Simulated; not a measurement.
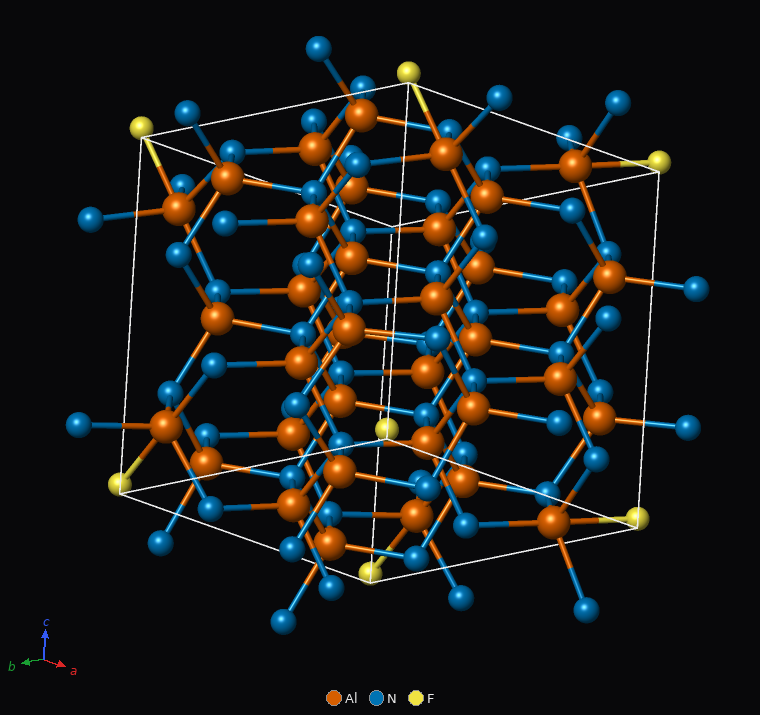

The structure above is drawn in ball-and-stick style and viewed from a general direction. The lines enclose the simulation cell; boundary atoms appear with their images. Some atoms of the next cells are drawn as well. Cell: a = 8.023 Å, b = 8.023 Å, c = 8.023 Å, α = 85.02°, β = 85.02°, γ = 85.02°.

Notes on the structure:

The stoichiometry is Al24N24F. Its lattice is rhombohedral (trigonal R), its space group R3 (No. 146). Counting shared atoms by their share gives 24 Al, 24 N, 1 F, or 49 atoms. Around each N lie four Al in a distorted tetrahedral arrangement at about 1.8 to 2.0 Å. About every F there are three Al in a trigonal pyramidal arrangement at about 1.9 Å. By contacts within bonding range, the coordination numbers are Al 4 to 5 (mean 4.1). The bonds build a three-dimensional framework.

The structure comes from a structure listed in the Materials Project, repeated into a supercell with a point defect put in. The atoms were relaxed in a fixed cell with the program, DFT PBE, scalar-relativistic, plane waves, PAW.

Run time: the PBE relaxation behind this (49 atoms in its input) took 26 s of wall time on 4 threads of Arm Neoverse V2, with a peak memory of 1.7 GiB. Command: `dft run input.yaml --threads 4 --pin off --max-ram 8192MiB --backend cpu --events-out ev --progress --plain --runs-dir out`. The host was shared, and the program was a development build.
